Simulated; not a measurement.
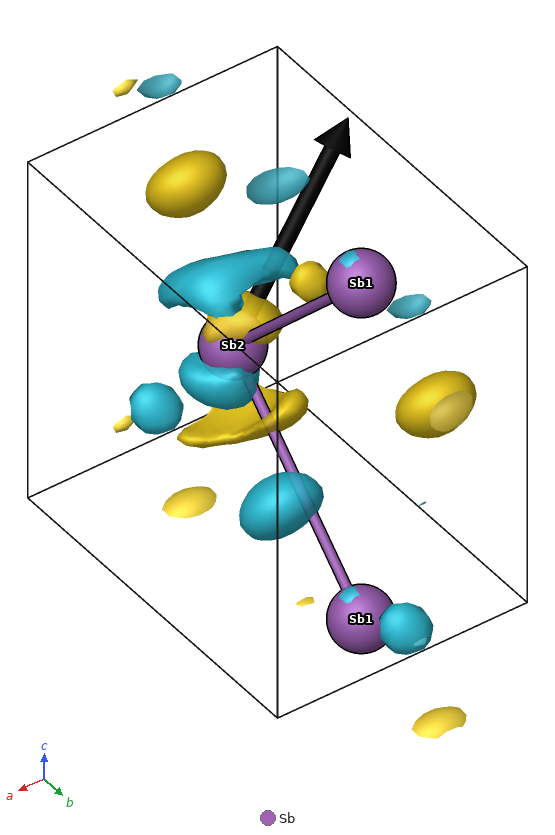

*Sb. Sb2 was moved by 0.05 Å roughly along [−1 0 1] in the axes of the cell drawn (arrow, not to scale). Change of the density less the rigid motion of the neutral atom's own density: yellow surfaces at +0.003 and cyan ones at −0.003 e/Å³, in the cell of the calculation (origin moved) seen along [111].*

Space group P2_1/m. No gap opens at this level; semilocal functionals can close small gaps. The cell comes from a database of computed structures, not from a measurement.

Computed with an electronic-structure code, DFT PBE, scalar-relativistic, plane waves, PAW.

The plotted fields are those of the smooth pseudo-waves, so they aren't physical inside the PAW spheres.

### Describe the electronic response.

About 0.02 e is rearranged in the cell. Outside the cores the largest gain, 0.005 e/Å³, lies 1.5 Å from an antimony nucleus, and the largest loss, 0.005 e/Å³, lies 1.4 Å from an antimony nucleus.

### What restoring force does the calculation give for this move?

The force on it changes by 0.05 eV/Å along the move, against it: a stiffness of about 1 eV/Å² for this sublattice shift.

Time and hardware: of two timed runs behind this (inputs of 2 atoms), the shorter needed 46 s of wall time and the longer 54 s, on one thread of Arm Neoverse N1. Launch command: `dft run input.yaml --threads 1 --pin off --max-ram 2560MiB --backend cpu --events-out ev --progress --plain --runs-dir out`. The hosts were shared with other jobs. The program was a development build.
